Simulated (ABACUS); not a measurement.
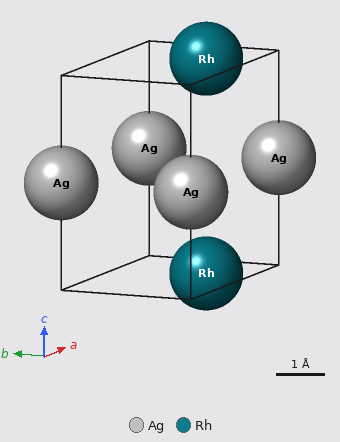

*The starting structure (spheres-only view of the cell of the calculation, seen at an oblique angle). An atom can appear more than once, as a periodic image.*

**Geometry relaxation, with input and output: AgRh (part 1 of 5)**

System: AgRh (2 atoms in the cell).
Method: Kohn-Sham DFT of a periodic cell, PBE, PseudoDojo NC SR 0.4.1 PBE standard, no spin polarisation (ABACUS 3.10.1).

The structure derives from a Materials Project entry. It belongs to a series of runs on one base structure; here: pressure_kbar = 50.

### The program's output
```
ABACUS v3.10.1

               Atomic-orbital Based Ab-initio Computation at UStc

 ------------------------------------------------------------------------------------

 READING GENERAL INFORMATION
                           global_out_dir = OUT.AgRh/
                           global_in_card = INPUT
                               pseudo_dir = ./
                              orbital_dir =
                                    DSIZE = 4
                                    GSIZE = 1

 READING UNITCELL INFORMATION
                                    ntype = 2
                  lattice constant (Bohr) = 1.88973
              lattice constant (Angstrom) = 1

 READING ATOM TYPE 1
                               atom label = Ag
                      L=0, number of zeta = 1
                      L=1, number of zeta = 1
                      L=2, number of zeta = 1
             number of atom for this type = 1

 READING ATOM TYPE 2
                               atom label = Rh
                      L=0, number of zeta = 1
                      L=1, number of zeta = 1
                      L=2, number of zeta = 1
             number of atom for this type = 1

                        TOTAL ATOM NUMBER = 2
DIRECT COORDINATES
    atom                   x                   y                   z     mag                  vx                  vy                  vz
taud_Ag1            0.0000000000        0.0000000000        0.5000000000  0.0000        0.0000000000        0.0000000000        0.0000000000
taud_Rh1            0.6666666667        0.3333333333        0.0000000000  0.0000        0.0000000000        0.0000000000        0.0000000000

                          Volume (Bohr^3) = 216.811
                             Volume (A^3) = 32.1281

 Lattice vectors: (Cartesian coordinate: in unit of a_0)
             +2.77759                  +0                  +0
             -1.38879            +2.40546                  +0
                   +0                  +0             +4.8086
 Reciprocal vectors: (Cartesian coordinate: in unit of 2 pi/a_0)
            +0.360025            +0.20786                  -0
                   -0           +0.415721                  -0
                   +0                  -0           +0.207961
 The esolver type has been set to : ksdft_pw

                PAO radial cut off (Bohr) = 7

 Read in pseudopotential file is Ag.upf
                     pseudopotential type = NC
          exchange-correlation functional = PBE
                 nonlocal core correction = 1
                        valence electrons = 19
                                     lmax = 2
                           number of zeta = 4
                     number of projectors = 6
                           L of projector = 0
                           L of projector = 0
                           L of projector = 1
                           L of projector = 1
                           L of projector = 2
                           L of projector = 2
                PAO radial cut off (Bohr) = 7

 Read in pseudopotential file is Rh.upf
                     pseudopotential type = NC
          exchange-correlation functional = PBE
                 nonlocal core correction = 1
                        valence electrons = 17
                                     lmax = 2
                           number of zeta = 4
                     number of projectors = 6
                           L of projector = 0
                           L of projector = 0
                           L of projector = 1
                           L of projector = 1
                           L of projector = 2
                           L of projector = 2
     initial pseudo atomic orbital number = 20

 SETUP THE ELECTRONS NUMBER
            electron number of element Ag = 19
      total electron number of element Ag = 19
            electron number of element Rh = 17
      total electron number of element Rh = 17
            AUTOSET number of electrons:  = 36
                           occupied bands = 18
                                   NBANDS = 22
                                   NLOCAL = 18

%%%%%%%%%%%%%%%%%%%%%%%%%%%%%%%%%%%%%%%%%%%%%%%%%%%%%%%%%%%%%%%%%%%%%%%%%%%%%%%%%%%%%%%%%%%%%%%%%%%%%%%%%%
 Warning: the number of valence electrons in pseudopotential > 11 for Ag: [Kr] 4d10 5s1
 Warning: the number of valence electrons in pseudopotential > 9 for Rh: [Kr] 4d8 5s1
 Pseudopotentials with additional electrons can yield (more) accurate outcomes, but may be less efficient.
 If you're confident that your chosen pseudopotential is appropriate, you can safely ignore this warning.
%%%%%%%%%%%%%%%%%%%%%%%%%%%%%%%%%%%%%%%%%%%%%%%%%%%%%%%%%%%%%%%%%%%%%%%%%%%%%%%%%%%%%%%%%%%%%%%%%%%%%%%%%%

 SETUP THE PLANE WAVE BASIS
 energy cutoff for charge/potential (unit:Ry) = 356
            fft grid for charge/potential = [ 32, 32, 60 ]
                        fft grid division = [ 1, 1, 1 ]
        big fft grid for charge/potential = [ 32, 32, 60 ]
                                     nbxx = 61440
                                     nrxx = 61440

 SETUP PLANE WAVES FOR CHARGE/POTENTIAL
                    number of plane waves = 24595
                         number of sticks = 673

 PARALLEL PW FOR CHARGE/POTENTIAL
     PROC   COLUMNS(POT)             PW
        1            673          24595
 --------------- sum -------------------
        1            673          24595
                            number of |g| = 1220
                                  max |g| = 32.1954
                                  min |g| = 0

----------- Double Check Mixing Parameters Begin ------------
mixing_type: broyden
mixing_beta: 0.7
mixing_gg0: 1
mixing_gg0_min: 0.1
mixing_ndim: 8
----------- Double Check Mixing Parameters End ------------

 LATTICE VECTORS: (CARTESIAN COORDINATE: IN UNIT OF A0)
             +2.77759                  +0                  +0
             -1.38879            +2.40546                  +0
                   +0                  +0             +4.8086
                       right hand lattice = 1
                                   NORM_A = 2.77759
                                   NORM_B = 2.77759
                                   NORM_C = 4.8086
                           ALPHA (DEGREE) = 90
                           BETA  (DEGREE) = 90
                           GAMMA (DEGREE) = 120

 The lattice vectors have been changed (STRU_SIMPLE.cif)

(for optimal symmetric configuration:)
                             BRAVAIS TYPE = 4
                     BRAVAIS LATTICE NAME = 04. Hexagonal cell
                                    ibrav = 4
                                    IBRAV = 4
                                  BRAVAIS = HEXAGONAL CELL
                       LATTICE CONSTANT A = 2.77759
                                C/A RATIO = 1.73121
Original cell was already a primitive cell.
                        ROTATION MATRICES = 24
              PURE POINT GROUP OPERATIONS = 12
                   SPACE GROUP OPERATIONS = 12
                                       C2 = 3
                                       C3 = 2
                                       C4 = 0
                                       C6 = 0
                                       S1 = 4
                                       S3 = 2
                                       S4 = 0
                                       S6 = 0
                              POINT GROUP = D_3h
                                       C2 = 3
                                       C3 = 2
                                       C4 = 0
                                       C6 = 0
                                       S1 = 4
                                       S3 = 2
                                       S4 = 0
                                       S6 = 0
               POINT GROUP IN SPACE GROUP = D_3h

 SETUP K-POINTS
                                    nspin = 1
                   Input type of k points = Monkhorst-Pack(Gamma)
                                   nkstot = 256
                       right hand lattice = 1
(for reciprocal lattice: )
                             BRAVAIS TYPE = 4
                     BRAVAIS LATTICE NAME = 04. Hexagonal cell
                                    ibrav = 4
                       right hand lattice = 1
(for k-lattice: )
                             BRAVAIS TYPE = 4
                     BRAVAIS LATTICE NAME = 04. Hexagonal cell
                                    ibrav = 4
                       right hand lattice = 1
                        ROTATION MATRICES = 24
                               nkstot_ibz = 30
K-POINTS REDUCTION ACCORDING TO SYMMETRY
     IBZ    DIRECT_X    DIRECT_Y    DIRECT_Z  WEIGHT  ibz2bz
       1  0.00000000  0.00000000  0.00000000  0.0039       0
       2 -0.12500000  0.12500000  0.00000000  0.0234       1
       3 -0.25000000  0.25000000  0.00000000  0.0234       2
       4 -0.37500000  0.37500000  0.00000000  0.0234       3
       5  0.50000000  0.50000000  0.00000000  0.0117       4
       6 -0.12500000  0.25000000  0.00000000  0.0234       9
       7 -0.25000000  0.37500000  0.00000000  0.0469      10
       8  0.50000000  0.37500000  0.00000000  0.0469      11
       9  0.50000000  0.25000000  0.00000000  0.0234      18
      10  0.37500000  0.37500000  0.00000000  0.0234      19
      11  0.00000000  0.00000000  0.25000000  0.0078      64
      12 -0.12500000  0.12500000  0.25000000  0.0469      65
      13 -0.25000000  0.25000000  0.25000000  0.0469      66
      14 -0.37500000  0.37500000  0.25000000  0.0469      67
      15  0.50000000  0.50000000  0.25000000  0.0234      68
      16 -0.12500000  0.25000000  0.25000000  0.0469      73
      17 -0.25000000  0.37500000  0.25000000  0.0938      74
      18  0.50000000  0.37500000  0.25000000  0.0938      75
      19  0.50000000  0.25000000  0.25000000  0.0469      82
      20  0.37500000  0.37500000  0.25000000  0.0469      83
      21  0.00000000  0.00000000  0.50000000  0.0039     128
      22 -0.12500000  0.12500000  0.50000000  0.0234     129
      23 -0.25000000  0.25000000  0.50000000  0.0234     130
      24 -0.37500000  0.37500000  0.50000000  0.0234     131
      25  0.50000000  0.50000000  0.50000000  0.0117     132
      26 -0.12500000  0.25000000  0.50000000  0.0234     137
      27 -0.25000000  0.37500000  0.50000000  0.0469     138
      28  0.50000000  0.37500000  0.50000000  0.0469     139
      29  0.50000000  0.25000000  0.50000000  0.0234     146
      30  0.37500000  0.37500000  0.50000000  0.0234     147

                               nkstot now = 30
[... K-POINTS DIRECT COORDINATES: 30 rows ...]

           k-point number in this process = 8
       minimum distributed K point number = 7
[... stars of the k points ...]

[... K-POINTS CARTESIAN COORDINATES: 8 rows ...]

[... K-POINTS DIRECT COORDINATES: 8 rows ...]

 SETUP PLANE WAVES FOR WAVE FUNCTIONS
     energy cutoff for wavefunc (unit:Ry) = 89
              fft grid for wave functions = [ 32, 32, 60 ]
                    number of plane waves = 4393
                         number of sticks = 211

 PARALLEL PW FOR WAVE FUNCTIONS
     PROC   COLUMNS(POT)             PW
        1            211           4393
 --------------- sum -------------------
        1            211           4393

 SETUP NONLOCAL PSEUDOPOTENTIALS IN PLANE WAVE BASIS
 Ag non-local projectors:
 projector 1 L=0
 projector 2 L=0
 projector 3 L=1
 projector 4 L=1
 projector 5 L=2
 projector 6 L=2
 Rh non-local projectors:
 projector 1 L=0
 projector 2 L=0
 projector 3 L=1
 projector 4 L=1
 projector 5 L=2
 projector 6 L=2
      TOTAL NUMBER OF NONLOCAL PROJECTORS = 36

 Init Non-Local PseudoPotential table :
 Init Non-Local-Pseudopotential done.

                                     npwx = 3092

 Make real space PAO into reciprocal space.
       max mesh points in Pseudopotential = 701
     dq(describe PAO in reciprocal space) = 0.01
                                    max q = 1894

 number of pseudo atomic orbitals for Ag is 4
WARNING: norm of atomic wavefunction # 3 of atomic type Ag is 0.999964, renormalized
WARNING: norm of atomic wavefunction # 4 of atomic type Ag is 0.994037, renormalized

 number of pseudo atomic orbitals for Rh is 4
WARNING: norm of atomic wavefunction # 3 of atomic type Rh is 0.999879, renormalized
WARNING: norm of atomic wavefunction # 4 of atomic type Rh is 0.992569, renormalized

 -------------------------------------------
 STEP OF RELAXATION : 1
 -------------------------------------------
                                 init_chg = atomic

 PW ALGORITHM --------------- ION=   1  ELEC=   1--------------------------------
 Notice: Threshold on eigenvalues was too large.
 hsover_error=0.36 > DRHO=0.20749
 Origin diag ethr = 0.01
 New diag ethr = 0.00057636

 Density error is 0.212235105792
                          Error Threshold = 0.000576359967398
----------------------------------------------------------
     Energy           Rydberg                 eV
----------------------------------------------------------
 E_KohnSham     -544.4922605088      -7408.1972598203
 E_Harris       -552.2481372943      -7513.7213770889
 E_Fermi        1.3871018143         18.8724883800
----------------------------------------------------------

 PW ALGORITHM --------------- ION=   1  ELEC=   2--------------------------------

 Density error is 0.143131887603
                          Error Threshold = 0.000589541960533
----------------------------------------------------------
     Energy           Rydberg                 eV
----------------------------------------------------------
 E_KohnSham     -544.5454827379      -7408.9213853965
 E_Harris       -539.6093834109      -7341.7623086543
 E_Fermi        1.3379537671         18.2037948931
----------------------------------------------------------

 PW ALGORITHM --------------- ION=   1  ELEC=   3--------------------------------

 Density error is 0.0213001912426
                          Error Threshold = 0.000397588576674
----------------------------------------------------------
     Energy           Rydberg                 eV
----------------------------------------------------------
 E_KohnSham     -544.5711717132      -7409.2709018354
 E_Harris       -544.1869869471      -7404.0437999320
 E_Fermi        1.3219929370         17.9866366593
----------------------------------------------------------

 PW ALGORITHM --------------- ION=   1  ELEC=   4--------------------------------

 Density error is 0.00657444828234
                          Error Threshold = 5.91671978961e-05
----------------------------------------------------------
     Energy           Rydberg                 eV
----------------------------------------------------------
 E_KohnSham     -544.5760407404      -7409.3371483495
 E_Harris       -544.8309681781      -7412.8056140784
 E_Fermi        1.3505170315         18.3747268740
----------------------------------------------------------

 PW ALGORITHM --------------- ION=   1  ELEC=   5--------------------------------

 Density error is 8.25850758198e-06
                          Error Threshold = 1.82623563398e-05
----------------------------------------------------------
     Energy           Rydberg                 eV
```

Run time: the PBE cell relaxation behind this (2 atoms in its input) needed 29 s of wall time on 4 MPI ranks of Intel Xeon 6975P-C (Granite Rapids). The host was shared, so the time is rough.
